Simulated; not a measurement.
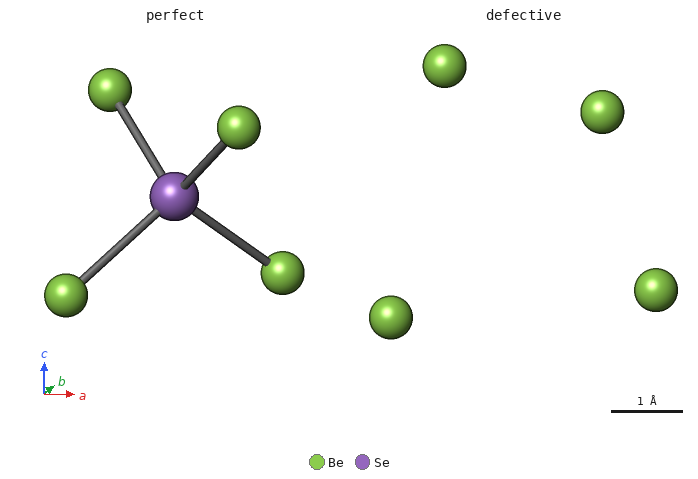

Left: perfect BeSe. Right: the same region with one point defect, after relaxing the atoms in a supercell of 54 sites. A ball-and-stick model of the atoms within 3.3 Å of one point, seen slightly off an axis.

These are results of DFT, PBE, plane-wave PAW, default files, scalar-relativistic, not measurements. (plane-wave cutoff 420 eV; k-point mesh 2 × 2 × 2; occupations fermi dirac; smearing width 0.01 eV; no spin polarisation) A uniform background neutralises the charged cell. The axes drawn are those of the host's conventional cell.

### Which defect is it?

A selenium atom is taken out (a vacancy).

The charge state of the cell is +2.

### How does the lattice respond?

Around the empty Se site the host had 4 Be at 2.20 Å; after relaxation the nearest atoms are 4 Be at 2.69 Å. Of the host's atoms, a beryllium atom moves furthest from its site, by 0.49 Å. Relaxing the atoms from the host's sites lowers the energy by 1.76 eV.

Limits of the set-up: the cell is charged, on a uniform background, and energies carry no finite-size correction.

The run behind this (53 atoms in its input) needed 5.4 min of wall time on one thread of Arm Neoverse V2. Command: `dft run input.yaml --threads 1 --pin off --max-ram 3072MiB --backend cpu --events-out ev --progress --plain --runs-dir out`. The machine was shared, and the program was a development build.
